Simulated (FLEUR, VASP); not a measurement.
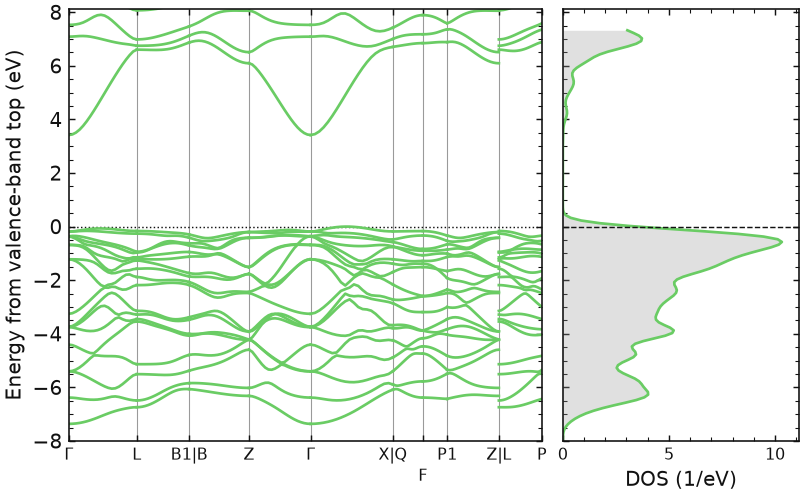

Band structure and density of states. Energies are counted from the top of the valence band. The DOS curve is built from the levels of the k mesh with Gaussians 0.55 eV wide, which also blur the band edges; ripples of that width can come from the mesh.

**Which system does the plot belong to?**
A. hcp Cu, space group P6_3/mmc, 2 atoms in the cell (a = 2.534 Å, c = 4.113 Å (hexagonal axes)); r2SCAN
B. AlGa3O6, space group R3, 10 atoms in the primitive cell (a = 4.932 Å, c = 13.462 Å (hexagonal axes)); PBEsol
C. GeSe, space group Pnma, 8 atoms in the cell (a = 10.97 Å, b = 3.88 Å, c = 4.42 Å, α = 90.00°, β = 90.00°, γ = 90.00°); LDA

B. The material is gapped. The gap along this path is 3.42 eV and indirect, from the valence-band top between Γ and X to the conduction-band bottom at Γ; the smallest direct gap is 3.60 eV, at Γ. The top valence band spans 0.4 eV and the lowest conduction band 3.5 eV. The direct gaps are 6.30 eV at Z, 7.22 eV at P and 6.77 eV at L. A rhombohedral lattice: the path Γ–L–B1|B–Z–Γ–X|Q–F–P1–Z|L–P runs through the special points of its Brillouin zone.

Method: PBEsol, VASP PAW PBE potentials, release 64 (Ga_d, Al, O), no spin polarisation, no spin-orbit coupling, 6×6×6 k mesh, 520 eV cutoff, Gaussian smearing of 0.02 eV (VASP).

The PAW data sets were made with another functional. LDA, GGA and most meta-GGA functionals understate gaps. The cell was built from a pattern and not relaxed, so its bond lengths can be off. In reduced coordinates of the cell that was run, L is (0, −0.5, 0), B1 is (0.468, −0.266, 0.234), B is (0.266, −0.266, 0.5), Z is (0, 0, 0.5), X is (0.367, −0.367, 0), Q is (0.367, −0.266, 0.367), F is (0.5, 0, 0.5), P1 is (0.399, 0, 0.633) and P is (0, −0.399, 0.367).

Wall times: r2SCAN band structure in FLEUR (2 atoms), 71 s on one thread of Intel Xeon Platinum 8259CL (Skylake/Cascade Lake). The times give a sense of scale, and aren't a controlled comparison. The hosts were shared with other jobs, which can slow a run.
